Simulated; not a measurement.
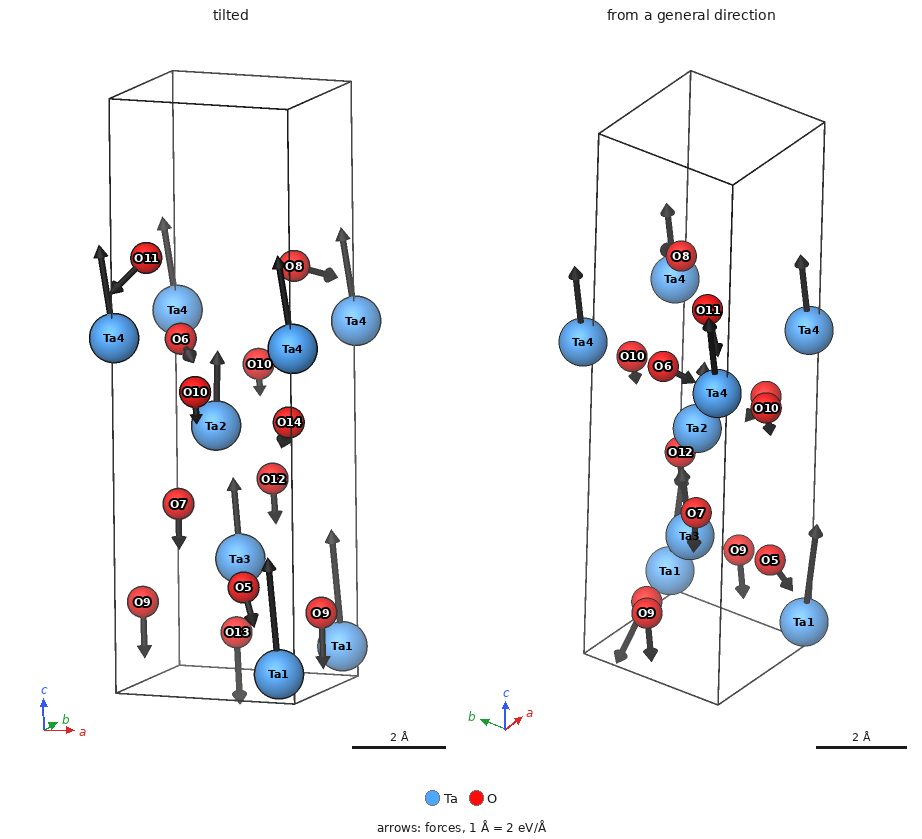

This spheres-only model is shown slightly off an axis and from a general direction. The simulation cell is drawn as a box. The arrows are the computed forces on the atoms.

System: Ta₂O₅. Level of theory and settings: DFT r2SCAN, scalar-relativistic, plane waves, PAW, a plane-wave cutoff of 500 eV, 6×6×3 k-mesh, Gaussian smearing of 0.05 eV, no spin polarisation.

**Are the atoms in equilibrium?**

No. The atoms still feel forces of up to about 4.4 eV/Å, far above a usual threshold of 0.01 to 0.03 eV/Å.

**Which atom carries the strongest force?**

Ta1, about 4.4 eV/Å.

The initial geometry was a structure listed in the Materials Project. The crystal was then opened or pressed together across a cut. It went into a calculation with the program.

Run time: the r2SCAN single point behind this (14 atoms in its input) took 2 min on 2 threads of Arm Neoverse V2, with a peak memory of 1.2 GiB. The host was shared, so the time is rough. The program was a development build.
